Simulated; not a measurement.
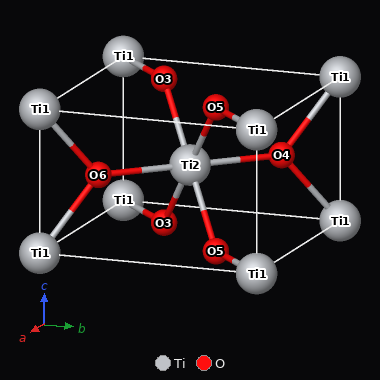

The system is TiO2 (P4_2/mnm, No. 136; 6 atoms in the cell); the picture shows the reference structure. 
- The energy is mapped over volume and the cell's shape.
- First axis: volume per atom. Second axis: c/a of the conventional cell.
- Nothing is relaxed (fractional coordinates fixed).
- The grid has 7 × 7 points.
- Points are written as (first, second).
- Energies: meV/atom, counted from the lowest grid point.
- Theory: DFT PBE, scalar-relativistic, plane waves, PAW. Settings: cutoff 520 eV, k-mesh 8×8×10 in the order of the run's cell vectors, gaussian smearing 0.05 eV, no spin polarisation.

Its coordinates:

```
CELL_PARAMETERS angstrom
4.64340 0.00000 0.00000
0.00000 4.64340 0.00000
0.00000 0.00000 2.96386
ATOMIC_POSITIONS crystal
Ti 0.00000 0.00000 0.00000
Ti 0.50000 0.50000 0.50000
O 0.30510 0.30510 0.00000
O 0.19490 0.80510 0.50000
O 0.69490 0.69490 0.00000
O 0.80510 0.19490 0.50000
```

The input of one point:

```yaml
crystal:
  lattice:
    - [4.6433998178, 0.0, 0.0]
    - [0.0, 4.6433998178, 0.0]
    - [0.0, 0.0, 2.9638636879]
  atoms:
    - { symbol: Ti, position: [0.0, 0.0, 0.0] }
    - { symbol: Ti, position: [0.5, 0.5, 0.5] }
    - { symbol: O, position: [0.3050970583, 0.3050970583, 0.0] }
    - { symbol: O, position: [0.1949029417, 0.8050970583, 0.5] }
    - { symbol: O, position: [0.6949029417, 0.6949029417, 0.0] }
    - { symbol: O, position: [0.8050970583, 0.1949029417, 0.5] }
basis:
  ecutwfc: 520.0
kpoints:
  mp_grid: { grid: [8, 8, 10] }
hamiltonian:
  xc: pbe
  pseudopotentials: { kind: paw, paw: { folder: soft_1 } }
scf:
  occupations: { method: gaussian, width: 0.05 }
output:
  forces: true
  stress: true
  eigenvalues: true
```

Range: volume per atom from 8.95 to 12.36 Å³; c/a of the conventional cell from 0.566 to 0.720.

What will the energy surface look like?

Answer. The lowest grid point is at (10.65 Å³, 0.638). No other kind of well shows on this grid. The highest grid point, (8.95 Å³, 0.566), lies 455 meV/atom above the lowest. Round the minimum the valley is somewhat tilted: raising volume per atom shifts the best value of c/a of the conventional cell downwards (coupling k₁₂/√(k₁₁k₂₂) about 0.2). The gap on the k-mesh is 1.9 eV at the lowest point and runs from 1.4 to 2.4 eV over the map.

| c/a of the conventional cell ↓, volume per atom → | 8.95 | 9.52 | 10.08 | 10.65 | 11.22 | 11.79 | 12.36 |
| --- | --- | --- | --- | --- | --- | --- | --- |
| 0.720 | 290 | 151 | 85 | 73 | 103 | 163 | 246 |
| 0.692 | 260 | 117 | 48 | 34 | 62 | 121 | 203 |
| 0.664 | 250 | 101 | 27 | 9 | 33 | 90 | 170 |
| 0.638 | 263 | 105 | 24 | 0 | 20 | 72 | 149 |
| 0.613 | 300 | 131 | 41 | 10 | 23 | 70 | 142 |
| 0.589 | 363 | 182 | 81 | 40 | 46 | 86 | 152 |
| 0.566 | 455 | 259 | 146 | 94 | 91 | 123 | 182 |

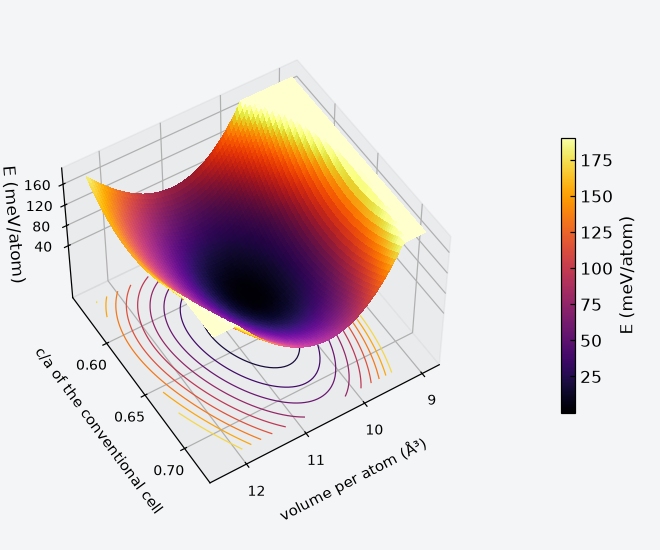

In the figure: a relief with its contours projected below, the highest walls cut off. Between grid points the surface is interpolated.

The whole map (49 points run) took 11 min on 2 threads of Arm Neoverse N1 (shared host).
